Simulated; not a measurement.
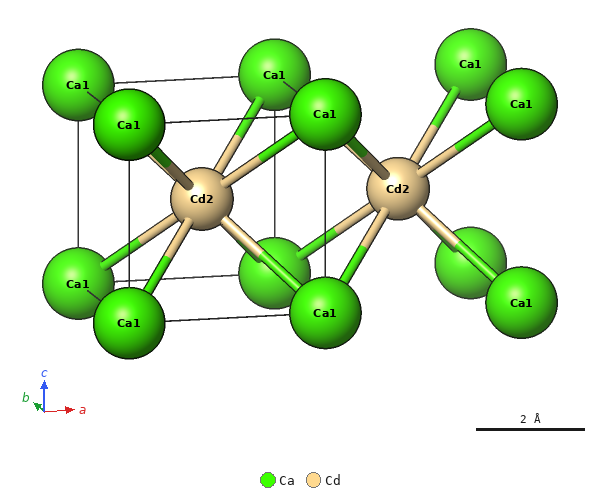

Figure 1. The input geometry (ball-and-stick view of the cell of the calculation, repeated 2 × 1 × 1, seen slightly off an axis; atoms are numbered from 1 in the order of the input). Near neighbours in the crystal (not all of them lie inside the picture): Ca has 8 Cd at 3.27 Å; Cd has 8 Ca at 3.27 Å.

## Run report: CaCd, single-point calculation

CaCd (Pm-3m, 2 atoms in the cell), set up with DFT, PBEsol, paw_fr, spin-orbit coupling.

The structure derives from a Materials Project entry.

## Input
```yaml
crystal:
  lattice:
    - [3.77206130278, 0.0, 0.0]
    - [0.0, 3.77206130278, 0.0]
    - [0.0, 0.0, 3.77206130278]
  atoms:
    - { symbol: Ca, position: [0.0, 0.0, 0.0] }
    - { symbol: Cd, position: [0.5, 0.5, 0.5] }
kpoints:
  mp_grid: { grid: [10, 10, 10], kspacing: 0.3 }
scf:
  occupations: { method: fermi_dirac, width: 0.1 }
  max_iter: 100
hamiltonian:
  xc: pbesol
  pseudopotentials: { kind: paw_fr }
magnetization:
  noncollinear: true
  spin_orbit: true
output:
  forces: true
  stress: true
  eigenvalues: true
  eigenstates:
    nscf_kmesh: { grid: [12, 12, 12] }
    de_dk: true
    e_range: [-14, 14]
checkpoint:
  write: ck
  write_wavefunctions: false
```

Hardware: 1 thread of Intel Xeon (Granite Rapids), 64 GiB of memory available, shared host.

Launch command:
```bash
dft run input.yaml --threads 1 --pin off --max-ram 3072MiB --backend cpu --events-out ev --progress --plain --runs-dir out
```

## Output
```
Error: invalid value for `kpoints.mp_grid.kspacing`: mutually exclusive with `grid` — set one or the other
```

## What the run reported

```tsv
quantity	value
outcome	refused by the program
space group (tolerance 0.01 Å)	Pm-3m (221)
```

This input holds a deliberate fault: a mesh with a zero or a mesh and a spacing (`kpoints.mp_grid.kspacing`). The program refused the input: “invalid value for `kpoints.mp_grid.kspacing`: mutually exclusive with `grid` — set one or the other”

Time and hardware: the run behind this (2 atoms in its input) lasted 0.25 s of wall time on one thread of Intel Xeon 6975P-C (Granite Rapids). The machine was shared, and the program was a development build.
